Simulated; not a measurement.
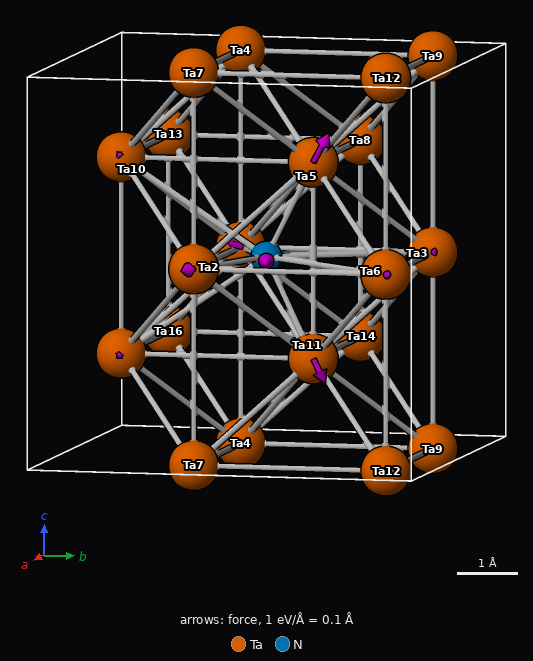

Starting geometry of a defect cell of composition Ta₁₆N with the computed forces as purple arrows. Style: ball-and-stick. Shown: the cell of the calculation (origin shifted), slightly off an axis.

Case: N interstitial, charge +0, atoms relaxed.

The calculation used DFT PBE, scalar-relativistic, plane waves, PAW. Set-up: plane-wave cutoff 420 eV; k-point mesh 4 × 4 × 4; occupations gaussian; smearing width 0.1 eV; mesh shifted by (0.5, 0.5, 0.5); no spin polarisation; atoms relaxed in a fixed cell; force threshold 0.02 eV/Å; at most 60 steps.

Question: What follows when this structure is relaxed?

Answer: It isn't relaxed: the largest force vector, on a Ta atom, is 9.60 eV/Å. The final displacements have little in common with the starting forces (cosine between the two patterns 0.17). The N atom moves most: 0.78 Å roughly along −b. Largest moves by element: N 0.78 Å, Ta 0.31 Å. The cell stays as it was. Near-neighbour distances that change, for instance: N–Ta 2.933 → 3.714 Å, N–Ta 3.002 → 2.270 Å, N–Ta 2.972 → 2.270 Å, N–Ta 3.069 → 3.714 Å. Bond angles that change, for instance: Ta–N–Ta 127.1° → 180.0°, Ta–N–Ta 125.9° → 90.0°, Ta–N–Ta 149.2° → 180.0°. The energy falls by 3.066 eV per cell of the calculation in 8 accepted moves (9 points after the start). Largest force component: 8.4 eV/Å at the start, 0.0085 eV/Å at the end. 1 step only repeated the SCF at the same geometry. The run took 10 min on 4 threads of Arm Neoverse V1, on a shared host, peak memory 1.5 GiB.

Limits of the set-up: the cell has an odd number of electrons but was run without spin polarisation; the periodic images lie only 6.6 Å apart, so the values are limited by the cell's size.
